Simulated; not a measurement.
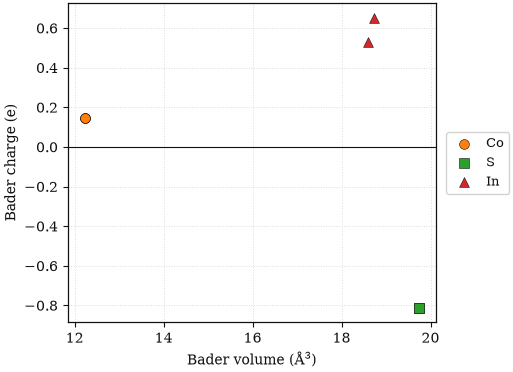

Bader charges of the atoms (positive: electrons lost), against the volumes of their basins.

Structure: In2Co3S2, space group R-3m (No. 166), 7 atoms in the cell.

Computed with an electronic-structure code: DFT with r2SCAN, PAW plane waves, spin-polarised, 5×5×5 k mesh, 500 eV cutoff, Fermi-Dirac smearing of 0.12 eV.

Q: Which way does charge flow, and how much?

A: The Bader charges are In from +0.53 to +0.65 e, Co +0.15 e and S −0.81 e. Summed over the cell, In gives up most (1.2 e) and S takes most (1.6 e).

Q: Which atoms take the most room?

A: S has the largest basins, 19.8 Å³ on average, and Co the smallest, 12.2 Å³.

Cost: the run behind this (7 atoms in its input) needed 5.1 min (wall time) on one thread (processor not recorded). The program was a development build.
